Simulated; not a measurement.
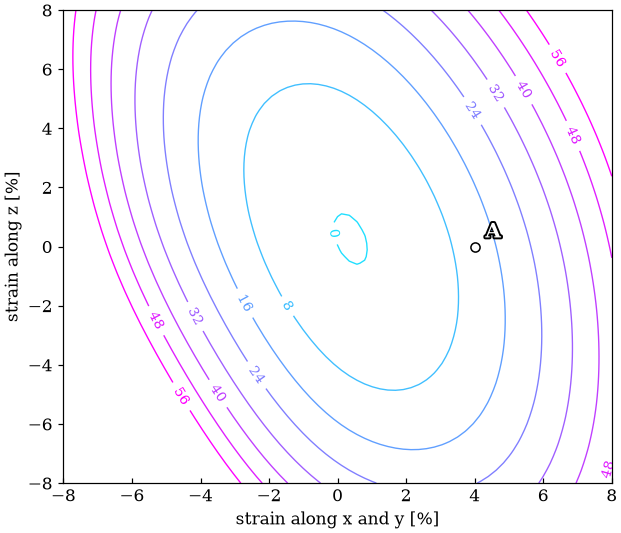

Rb₂S (Fm-3m, No. 225; 3 atoms in the cell). The cell is strained homogeneously, by one strain along x and y and another along z, with fractional coordinates fixed (x, y and z along the cube axes). The first coordinate is: strain along x and y; the second: strain along z. The grid has 5 × 5 points. Points are written as (first, second). Energies: meV/atom, counted from the lowest grid point. The reference cell is the one listed in the database, not relaxed at this level. Method: DFT PBEsol, scalar-relativistic, plane waves, PAW. Settings: cutoff 420 eV, k-mesh 6×6×6, gaussian smearing 0.05 eV, no spin polarisation.

Drawn: contour lines labelled in meV/atom (none above 56), the point A. Between grid points the surface is interpolated.

**Which way does the force act at A, and how strong is it?**

A, at (4 %, 0 %), is not a stationary point. The computed force is 6.4 meV/atom for each 1 % towards smaller values of strain along x and y and 1.3 meV/atom for each 1 % towards smaller values of strain along z.
